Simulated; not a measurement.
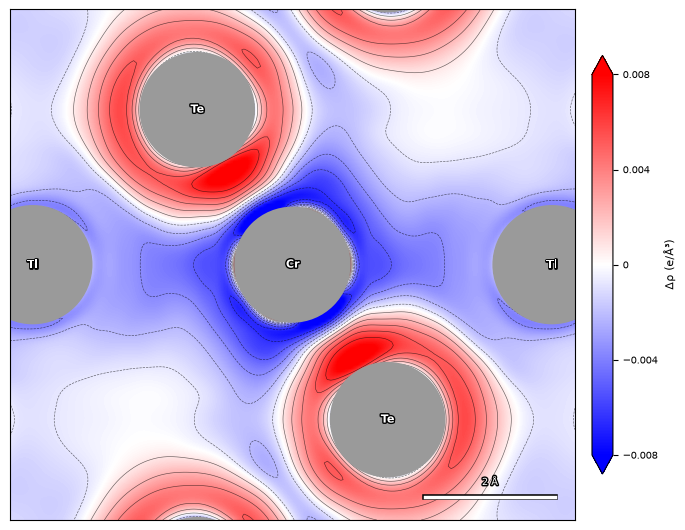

TlCrTe2: difference of two self-consistent densities at the same geometry, ρ(r2SCAN) − ρ(PBE), on the (110) plane of the conventional cell. Grey discs cover the cores, where the PAW densities can't be compared. Cores are masked to 0.9 Å (Cr), 0.9 Å (Tl) and 0.9 Å (Te).

Space group P-3m1; spin-polarised. Spin-orbit coupling, left out here, splits and shifts the levels of such heavy elements, by tenths of an eV up to several eV. r2SCAN tends to overestimate the moments of metals. The cell comes from a database of computed structures, not from a measurement.

Both runs: unnamed code, scalar-relativistic, plane waves and PAW, same cutoff, k-points and PAW files (made with PBE).

What differs between the two levels of theory?

Answer. Against PBE, and outside the masked cores, the largest gain, 0.009 e/Å³, lies 1.1 Å from a tellurium nucleus and 1.7 Å from a chromium one, and the largest loss lies at the edge of the masked core of Cr.
- Bader charges are Cr +0.89, Tl +0.41 and Te −0.65 e with PBE and Cr +1.02, Tl +0.46 and Te −0.74 e with r2SCAN.
- At this volume the pressure is 0 GPa with PBE and 0 GPa with r2SCAN.
- The integrated |spin density| goes from 3.8 to 4.1 μB in the cell of the calculation, and part of the map comes from this change.

Run times: 110 s (r2SCAN) and 62 s (base cell), on 2 threads of Arm Neoverse N1, with other jobs on the host.
